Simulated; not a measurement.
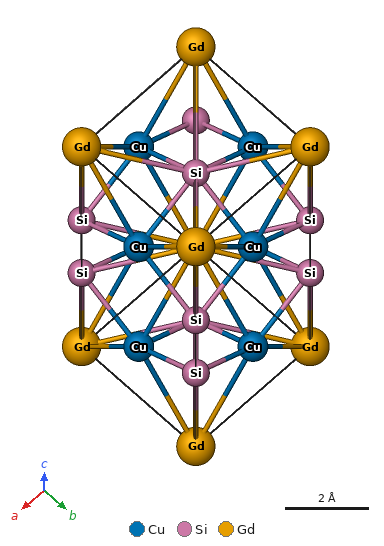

A ball-and-stick rendering, viewed along [111]. The frame is the conventional unit cell; atoms at its boundary are shown with their periodic copies.

Cell constants: a = 3.90 Å, b = 3.90 Å, c = 9.94 Å, α = 90.00°, β = 90.00°, γ = 90.00°.

The composition is GdCu2Si2.

### Identify the Bravais lattice.

Body-centred tetragonal.

### Give the coordination environment of Gd.

Ten Si and eight Cu (about 3.1 to 3.7 Å to Si, 3.2 Å to Cu). Not all metal-metal contacts are counted.

### Is the bonded network molecular, chain-like, layered or three-dimensional?

The bonds build a three-dimensional framework.

Provenance: a structure as deposited in the Crystallography Open Database, scaled to 98.3 % of the listed volume; not relaxed. It was run through an electronic-structure code as a DFT input.

At this level of theory the cell isn't at rest (compressed, at 10 GPa and force components up to 2.3 eV/Å), so its distances can differ from those at equilibrium, the more so the softer the solid.

Cost: the run behind this (5 atoms in its input) took 3 min (wall time) on one thread (processor not recorded). The program was a development build.
